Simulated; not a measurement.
Ga2PbSe4

Space group Cccm; not relaxed (largest force 0.3 eV/Å). The cell comes from a database of computed structures, not from a measurement.

The calculation's input:

```
crystal:
  lattice:
    - [3.13930546, -5.42066456, 0.0]
    - [3.13930546, 5.42066456, 0.0]
    - [0.0, 0.0, 10.91882396]
  atoms:
    - { symbol: Ga, position: [0.76331737, 0.23957986, 0.5] }
    - { symbol: Ga, position: [0.23668263, 0.76042014, 0.5] }
    - { symbol: Ga, position: [0.76042014, 0.23668263, 0.0] }
    - { symbol: Ga, position: [0.23957986, 0.76331737, 0.0] }
    - { symbol: Pb, position: [0.5, 0.5, 0.75] }
    - { symbol: Pb, position: [0.5, 0.5, 0.25] }
    - { symbol: Se, position: [0.34843528, 0.1871183, 0.5] }
    - { symbol: Se, position: [0.65156472, 0.8128817, 0.5] }
    - { symbol: Se, position: [0.8128817, 0.65156472, 0.0] }
    - { symbol: Se, position: [0.1871183, 0.34843528, 0.0] }
    - { symbol: Se, position: [0.5, 0.0, 0.83045317] }
    - { symbol: Se, position: [0.0, 0.5, 0.66954683] }
    - { symbol: Se, position: [0.5, 0.0, 0.16954683] }
    - { symbol: Se, position: [0.0, 0.5, 0.33045317] }
basis:
  ecutwfc: 420
  fft_grid_basis: typed
kpoints:
  mp_grid: { grid: [6, 6, 4] }
hamiltonian:
  xc: pbe
  pseudopotentials: { kind: paw }
scf:
  occupations: { method: gaussian, width: 0.05 }
output:
  forces: true
  stress: true
  eigenvalues: true
  bader: true
  write_density: true
  volumetric_format: npy
  elf: true
```

Run with:

```sh
dft run input.yaml --threads 4 --pin off --max-ram 8192MiB --backend cpu --events-out ev --progress --plain --runs-dir out
```

The picture shows the conventional cell (a = 6.28 Å, b = 10.84 Å, c = 10.92 Å, α = 90.00°, β = 90.00°, γ = 90.00°).

Computed with DFT PBE, scalar-relativistic, plane waves, PAW.

Q: Predict the deformation density (crystal less neutral atoms): where will charge gather?

A: Ga–Se (2.40 Å): Δρ is +0.12 e/Å³ at the midpoint, where it peaks: covalent bond charge. Pb–Se (3.22 Å): Δρ is +0.014 e/Å³ at the midpoint, so little or no bond charge builds up halfway. Over the whole cell, outside the masked cores, the largest gain, 0.12 e/Å³, lies 1.2 Å from a selenium nucleus and 1.2 Å from a gallium one, and the largest loss lies at the edge of the masked core of Ga. The rearranged charge, half the integral of |Δρ|, is about 0.21 e an atom. Bader charges: Ga +0.99, Pb +1.00 and Se −0.74 e.

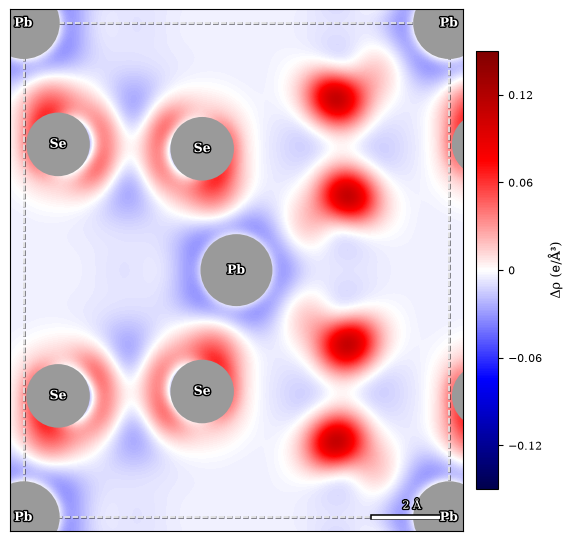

Computed deformation density: a map on the (101) plane of the conventional cell, with grey discs over the atomic cores.

Cores are masked to 0.8 Å (Ga), 0.9 Å (Pb) and 0.8 Å (Se).

Core electrons are frozen (PAW), so the fields are smoothed inside the atomic spheres.

The run took 110 s on 4 threads of Arm Neoverse N1 (shared host), peak memory 1.9 GiB.
